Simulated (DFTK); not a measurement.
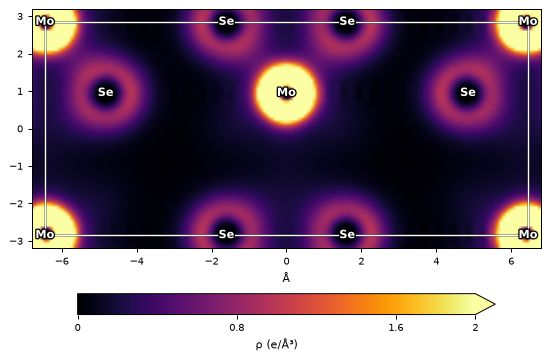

MoSe2. Valence electron density on the (110) plane of the conventional cell.

Space group P6₃/mmc; not relaxed (largest force 1.1 eV/Å); computed pressure about 6 GPa in this cell.

Computed with Kohn-Sham DFT of a periodic cell, PBE, cp2k.nc.sr.PBE.v0_1.largecore.gth in DFTK 0.8.2.

Core electrons are replaced by pseudopotentials, and the valence fields are smoothed inside the atomic spheres.

What does the map show?

The plane passes through Mo and Se nuclei.
Mo–Se (2.49 Å): ρ is about 0.56 e/Å³ halfway.
Between the atoms the lowest density in this plane is 0.01 e/Å³.

Does the calculation make it a metal, or give it a gap?

It is gapped, with a Kohn–Sham gap of 0.88 eV on the k-point mesh (the band edges may lie off the mesh, which would make the gap smaller).

Run time: the PBE band structure behind this (6 atoms in its input) took 5 min of wall time on one thread of Intel Xeon Platinum 8259CL (Skylake/Cascade Lake). The command was `julia --threads=1 run.jl`. The host was shared, so the time is rough.
